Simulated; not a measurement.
**Band-structure calculation, with input and output: Mn3Sn (part 2 of 2)**

The same run, continued: Mn3Sn (P6₃/mmc, 8 atoms in the cell); DFT LDA, scalar-relativistic, plane waves, PAW, spin-polarised; cutoff 420 eV, 6×6×8 k-mesh, Gaussian smearing of 0.1 eV, collinear spins. The structure derives from an entry of the Crystallography Open Database.

### What the program printed, continued
```
  k-point 0 ↑: bands = ["-63.9117", "-63.8836", "-63.8836", "-63.8786", "-63.8673", "-63.8673", "-33.0942", "-33.0942", "-33.0912", "-33.0813", "-33.0704", "-33.0704", "-33.0396", "-33.0359", "-33.0195", "-33.0195", "-32.9711", "-32.9194", "-32.9194", "-32.8982", "-32.8982", "-32.8910", "-32.8910", "-32.8859", "-5.6162", "-5.6137", "-5.6137", "-5.6058", "-5.6058", "-5.6048", "-5.6048", "-5.5941", "-5.5674", "-5.5674", "4.8974", "7.8308", "11.4049", "11.5275", "11.5275", "11.6120", "11.6120", "11.7861", "12.0853", "12.4695", "12.4695", "12.8390", "12.8390", "13.0264", "13.2674", "13.4363", "13.5471", "13.6832", "13.6832", "13.8335", "13.8335", "14.3864", "14.3864", "14.5377", "14.5377", "14.7020", "14.7020", "14.7641", "14.7641", "15.0530", "15.5005", "15.5102", "15.6468", "15.6468", "16.1516", "16.1516", "16.7360", "16.7360", "18.0517", "19.4044", "21.0514", "21.0514", "21.2891", "22.0935", "22.0935"]
  k-point 1 ↑: bands = ["-63.9104", "-63.8829", "-63.8829", "-63.8799", "-63.8679", "-63.8679", "-33.1003", "-33.1003", "-33.0883", "-33.0808", "-33.0752", "-33.0752", "-33.0370", "-33.0328", "-33.0087", "-33.0087", "-32.9737", "-32.9191", "-32.9191", "-32.8981", "-32.8981", "-32.8926", "-32.8913", "-32.8913", "-5.6146", "-5.6146", "-5.6139", "-5.6138", "-5.6138", "-5.5961", "-5.5961", "-5.5934", "-5.5680", "-5.5680", "5.0111", "7.7702", "11.3908", "11.5577", "11.5595", "11.5595", "11.7036", "11.7036", "11.9346", "12.5126", "12.5126", "12.8169", "12.8169", "12.9657", "13.3325", "13.6103", "13.6214", "13.7664", "13.7664", "13.7811", "13.7811", "14.3715", "14.3715", "14.4520", "14.4520", "14.7298", "14.7298", "14.7496", "14.7496", "14.9523", "15.4967", "15.4997", "15.5509", "15.6416", "16.0609", "16.0609", "16.6788", "16.6788", "18.6111", "18.6348", "20.7488", "20.7488", "21.5137", "21.5137", "21.7843"]
  k-point 2 ↑: bands = ["-63.9068", "-63.8834", "-63.8812", "-63.8812", "-63.8697", "-63.8697", "-33.1098", "-33.1098", "-33.0870", "-33.0870", "-33.0823", "-33.0796", "-33.0296", "-33.0216", "-32.9854", "-32.9854", "-32.9812", "-32.9202", "-32.9202", "-32.9114", "-32.8977", "-32.8977", "-32.8923", "-32.8923", "-5.6201", "-5.6201", "-5.6170", "-5.6170", "-5.6079", "-5.5921", "-5.5877", "-5.5877", "-5.5698", "-5.5698", "5.3429", "7.5511", "11.0139", "11.1324", "11.6577", "11.6577", "11.9344", "11.9344", "12.0424", "12.6332", "12.6332", "12.7715", "12.7715", "12.9591", "13.2332", "13.6441", "13.6441", "13.7952", "13.9351", "13.9351", "14.2152", "14.3140", "14.3140", "14.3478", "14.3478", "14.6254", "14.6951", "14.6951", "14.7587", "14.7587", "15.2528", "15.4469", "15.5276", "15.6266", "15.8415", "15.8415", "16.4786", "16.4786", "17.7906", "19.2990", "20.2239", "20.2239", "20.6724", "20.6724", "21.4613"]
  k-point 34 ↓: bands = ["-61.5235", "-61.5235", "-61.5143", "-61.5143", "-61.5082", "-61.5082", "-30.7952", "-30.7952", "-30.7858", "-30.7858", "-30.7671", "-30.7671", "-30.6947", "-30.6947", "-30.6656", "-30.6656", "-30.6611", "-30.6611", "-30.6474", "-30.6474", "-30.6335", "-30.6335", "-30.6137", "-30.6137", "-5.6289", "-5.6289", "-5.6200", "-5.6200", "-5.6145", "-5.6145", "-5.6056", "-5.6056", "-5.6035", "-5.6035", "7.3776", "7.3776", "10.2175", "10.2175", "11.2817", "11.2817", "13.4364", "13.4364", "13.5581", "13.5581", "14.3137", "14.3137", "14.5295", "14.5295", "14.7971", "14.7971", "15.2293", "15.2293", "15.5724", "15.5724", "15.6603", "15.6603", "16.3843", "16.3843", "16.4993", "16.4993", "16.7735", "16.7735", "16.9618", "16.9618", "17.0524", "17.0524", "17.3106", "17.3106", "17.4104", "17.4104", "19.2184", "19.2184", "20.4727", "20.4727", "20.7959", "20.7959", "24.3282", "24.3282", "24.8934"]
--- Löwdin populations: 8 sites ---
  site symbol       q [e]    m [muB]
     0     Mn     14.6364     2.3606
     1     Mn     14.6364     2.3606
     2     Mn     14.6364     2.3606
     3     Mn     14.6364     2.3606
     4     Mn     14.6364     2.3606
     5     Mn     14.6364     2.3606
     6     Sn     14.6040    -0.2411
     7     Sn     14.6040    -0.2411
  spilling = 0.008251 (of n_electrons = 118.000000)
--- Bader charges: 8 sites ---
  site symbol  charge [e]  shift [e]    m [muB]
     0     Mn      0.0562     0.0000     2.3102
     1     Mn      0.0562     0.0000     2.3102
     2     Mn      0.0562     0.0000     2.3102
     3     Mn      0.0562     0.0000     2.3102
     4     Mn      0.0562     0.0000     2.3102
     5     Mn      0.0562     0.0000     2.3102
     6     Sn     -0.1685     0.0000    -0.1028
     7     Sn     -0.1685     0.0000    -0.1028
  estimated error of the sums over rays = 4.8e-4 e
```

### File bader_charges.tsv
```
# site	symbol	x_ang	y_ang	z_ang	partial_charge_e	electrons	volume_ang3	relative_density_drop	shared_charge_e	partial_wave_shift_e	spin_moment_mub
# quadrature_error_electrons = 4.8e-4
0	Mn	2.7899	3.2802	1.1170	0.05617	24.94383	13.66	-	0.05617	0.00000	2.31018
1	Mn	-1.4458	4.0562	3.3510	0.05616	24.94384	13.66	-	0.05616	0.00000	2.31018
2	Mn	1.3441	0.7760	1.1170	0.05617	24.94383	13.66	-	0.05617	0.00000	2.31018
3	Mn	0.0000	1.5520	3.3510	0.05616	24.94384	13.66	-	0.05616	0.00000	2.31018
4	Mn	4.2357	0.7760	1.1170	0.05617	24.94383	13.66	-	0.05617	0.00000	2.31018
5	Mn	1.4458	4.0562	3.3510	0.05617	24.94383	13.66	-	0.05617	0.00000	2.31018
6	Sn	0.0000	3.2215	1.1170	-0.16851	50.16851	19.26	-	-0.16851	0.00001	-0.10285
7	Sn	2.7899	1.6107	3.3510	-0.16849	50.16849	19.26	-	-0.16849	0.00001	-0.10285
```

### File populations.tsv
```
# site	symbol	l	j	q_up	q_dn
# orbitals = lowdin
# n_electrons = 118.000000
# spilling = 0.008251
0	Mn	0_3S	-	0.999135	0.999248
0	Mn	0_4S	-	0.335424	0.336831
0	Mn	1_3P	-	2.997799	2.997327
0	Mn	2_3D	-	4.166135	1.804506
1	Mn	0_3S	-	0.999135	0.999248
1	Mn	0_4S	-	0.335424	0.336831
1	Mn	1_3P	-	2.997799	2.997327
1	Mn	2_3D	-	4.166135	1.804506
2	Mn	0_3S	-	0.999135	0.999248
2	Mn	0_4S	-	0.335424	0.336831
2	Mn	1_3P	-	2.997799	2.997327
2	Mn	2_3D	-	4.166135	1.804506
3	Mn	0_3S	-	0.999135	0.999248
3	Mn	0_4S	-	0.335424	0.336831
3	Mn	1_3P	-	2.997799	2.997327
3	Mn	2_3D	-	4.166135	1.804506
4	Mn	0_3S	-	0.999135	0.999248
4	Mn	0_4S	-	0.335424	0.336831
4	Mn	1_3P	-	2.997799	2.997327
4	Mn	2_3D	-	4.166135	1.804506
5	Mn	0_3S	-	0.999135	0.999248
5	Mn	0_4S	-	0.335424	0.336831
5	Mn	1_3P	-	2.997799	2.997327
5	Mn	2_3D	-	4.166135	1.804506
6	Sn	0_5S	-	0.732583	0.737986
6	Sn	1_5P	-	1.452215	1.691659
6	Sn	2_4D	-	4.996641	4.992882
7	Sn	0_5S	-	0.732583	0.737986
7	Sn	1_5P	-	1.452215	1.691659
7	Sn	2_4D	-	4.996641	4.992882
```

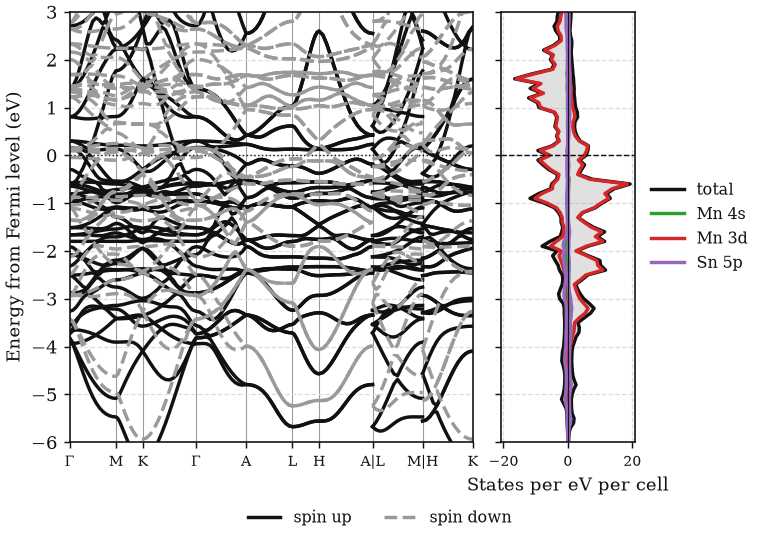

Fig. 1: Band structure along Γ–M–K–Γ–A–L–H–A|L–M|H–K and density of states (projected on Löwdin-orthogonalised atomic shells), with energies from the Fermi level. Bands cross the Fermi level: a metal at this level of theory.

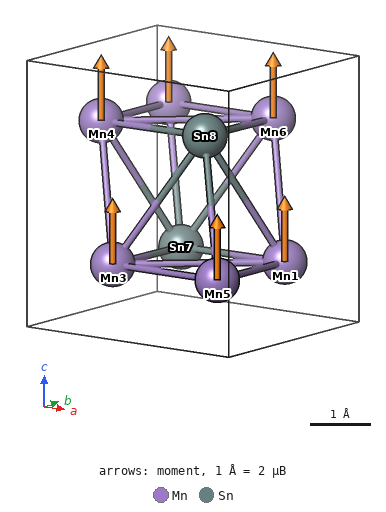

Fig. 2: Magnetic moments of the sites as orange arrows (ball-and-stick view of the cell of the calculation, seen slightly off an axis; atoms are numbered from 1 in the order of the input); small moments hardly show. The run is collinear, so the axis drawn is arbitrary. Site moments: all 6 Mn atoms (2.25 μB); Sn7, Sn8 (−0.08 μB). They are counted near the atoms and needn't add up to the moment of the cell.

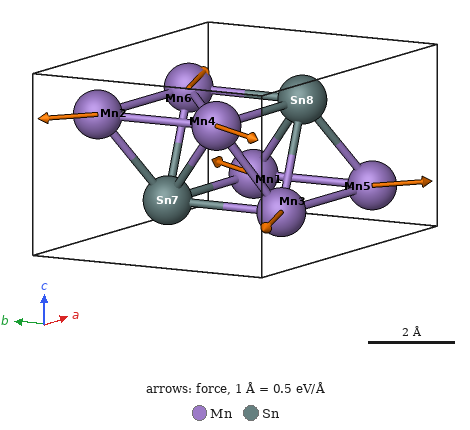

Fig. 3: Forces on the atoms as orange arrows (ball-and-stick view of the cell of the calculation, seen at an oblique angle; atoms are numbered from 1 in the order of the input). The largest act on all 6 Mn atoms (0.72 eV/Å). The geometry is not a stationary point of this energy.

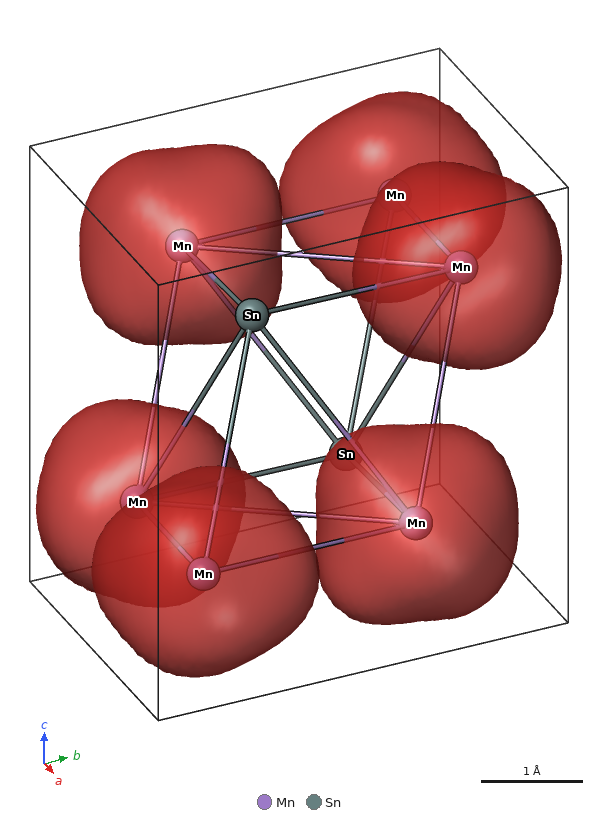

Fig. 4: Isosurface of the spin density (up minus down) at +0.06 e/Å³ (red), seen slightly off an axis. Sticks mark near contacts. The outline is the cell set on symmetry axes. The cell of the calculation (8 atoms) carries 13.7 μB net. The fields are those of the smooth PAW valence density.

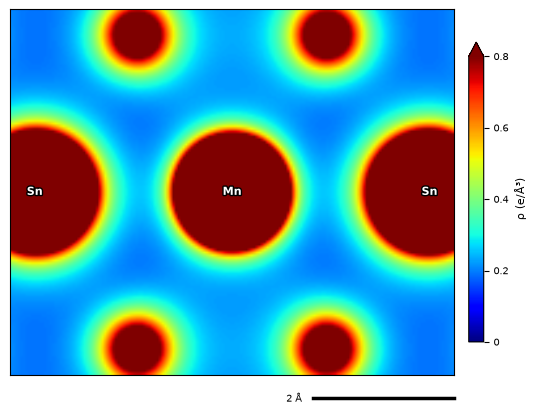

Fig. 5: Valence pseudo-density on the (100) plane of the conventional cell. The section cuts through Mn and Sn sites. Mn–Sn (2.79 Å): ρ is about 0.26 e/Å³ halfway. Away from the nuclei the density in this plane falls to 0.19 e/Å³ at its lowest.

The run was set up as follows.

### The input
```yaml
crystal:
  lattice:
    - [5.5797357678, 0.0, 0.0]
    - [-2.7898678839, 4.8321929213, 0.0]
    - [0.0, 0.0, 4.4679424311]
  atoms:
    - { symbol: Mn, position: [0.839410647, 0.678821294, 0.25], spin: 3.24 }
    - { symbol: Mn, position: [0.160589353, 0.839410647, 0.75], spin: 3.24 }
    - { symbol: Mn, position: [0.321178706, 0.160589353, 0.25], spin: 3.24 }
    - { symbol: Mn, position: [0.160589353, 0.321178706, 0.75], spin: 3.24 }
    - { symbol: Mn, position: [0.839410647, 0.160589353, 0.25], spin: 3.24 }
    - { symbol: Mn, position: [0.678821294, 0.839410647, 0.75], spin: 3.24 }
    - { symbol: Sn, position: [0.3333333333, 0.6666666667, 0.25], spin: -0.14 }
    - { symbol: Sn, position: [0.6666666667, 0.3333333333, 0.75], spin: -0.14 }
basis:
  ecutwfc: 420
kpoints:
  mp_grid: { grid: [6, 6, 8] }
  band_path:
    path:
      - [[0.0, 0.0, 0.0], [0.5, 0.0, 0.0], [0.33333333, 0.33333333, 0.0], [0.0, 0.0, 0.0], [0.0, 0.0, 0.5], [0.5, 0.0, 0.5], [0.33333333, 0.33333333, 0.5], [0.0, 0.0, 0.5]]
      - [[0.5, 0.0, 0.5], [0.5, 0.0, 0.0]]
      - [[0.33333333, 0.33333333, 0.5], [0.33333333, 0.33333333, 0.0]]
    npoints: 14
hamiltonian:
  xc: lda
scf:
  occupations: { method: gaussian, width: 0.1 }
  n_extra_bands: 20
output:
  forces: true
  stress: true
  eigenvalues: true
  populations: true
  dos: { projected: true, de: 0.02, nscf_kmesh: { grid: [9, 9, 12] } }
  bader: true
  write_density: true
  write_potential: true
  elf: true
  volumetric_format: npy
magnetization:
  spin_polarized: true
```

Launched with:
```bash
dft run input.yaml --threads 2 --pin off --max-ram 5120MiB --backend cpu --events-out ev --progress --plain --runs-dir out
```

### Results in brief

```csv
quantity,value
outcome,converged
space group (tolerance 0.01 Å),P6₃/mmc (194)
electrons treated,118
free energy,−34803.4454 eV
Fermi energy,15.346 eV
gap on the k-point mesh,none (metallic)
net moment of the cell,13.66 μB
integrated absolute moment,14.20 μB
pressure,−20.07 GPa
largest force (length of the vector),0.725 eV/Å
hardware,"2 threads of Arm Neoverse V1, 24 GiB of memory available, shared host"
wall time,7.2 min (CPU time 14 min)
peak memory,2.1 GiB
```

### Notes

The electronic state found may not be the lowest one. Notes on the run: another magnetic order may lie lower. The cell is under a tension of 20 GPa at this level, so it is not at its volume of zero pressure.
